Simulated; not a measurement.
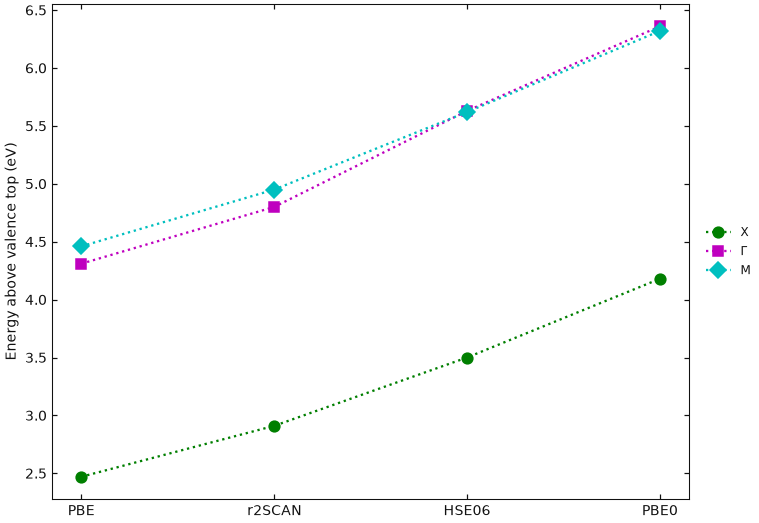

Lowest conduction level at each named k point, counted from the valence-band top at X, by several methods on one cell of cubic perovskite-type HfPbO₃, space group Pm-3m, 5 atoms in the cell, relaxed with r2SCAN; cubic a = 4.132 Å. All runs are without spin-orbit coupling and carry no moments. The cell is at 4 GPa in PBE.

**Does PBE0 shift these levels rigidly from PBE?**

The shifts are +1.71 eV at X, +2.05 eV at Γ and +1.86 eV at M, and at points that aren't plotted +2.06 eV (R): over the named points that both runs hold, a spread of 0.35 eV on a mean of 1.92 eV, so one shift describes them only roughly.

**How do the methods rank at X?**

From low to high: PBE 2.47, r2SCAN 2.91, HSE06 3.50, PBE0 4.18 eV.

**Do the methods agree on which of these conduction levels is lowest?**

Yes: all put it at X.

| method | program | X (eV) | Γ (eV) | M (eV) |
| --- | --- | --- | --- | --- |
| PBE | unnamed code | 2.47 | 4.31 | 4.46 |
| r2SCAN | unnamed code | 2.91 | 4.80 | 4.95 |
| HSE06 | unnamed code | 3.50 | 5.63 | 5.62 |
| PBE0 | unnamed code | 4.18 | 6.36 | 6.32 |

Settings. PBE: built-in PAW set, 6×6×6 k mesh, 420 eV cutoff, Fermi-Dirac smearing of 0.02 eV. r2SCAN: built-in PAW set, 6×6×6 k mesh, 500 eV cutoff, fixed occupations. HSE06: built-in PAW set, 4×4×4 k mesh, 420 eV cutoff, fixed occupations. PBE0: built-in PAW set, 4×4×4 k mesh, 420 eV cutoff, fixed occupations.

Spin-orbit coupling is left out, which matters for Pb and Hf. HfPbO3 is cubic only at high temperature; at room temperature it is distorted. r2SCAN, HSE06 and PBE0: the PAW data sets were made with another functional. HSE06 and PBE0: the k mesh is thin for exact exchange.

Wall time of the runs with 5 atoms in the input: PBE single point, 1.1 s; r2SCAN single point, 2.3 s; HSE06 single point, 29 s; PBE0 single point, 37 s. They ran on 4 threads of Arm Neoverse V1 or Arm Neoverse V2. Launch command of the longest: `dft run input.yaml --threads 4 --pin off --max-ram 6451MiB --backend cpu --events-out ev --progress --plain --runs-dir out`. This isn't a like-for-like benchmark. The hosts were shared, and the program was a development build.
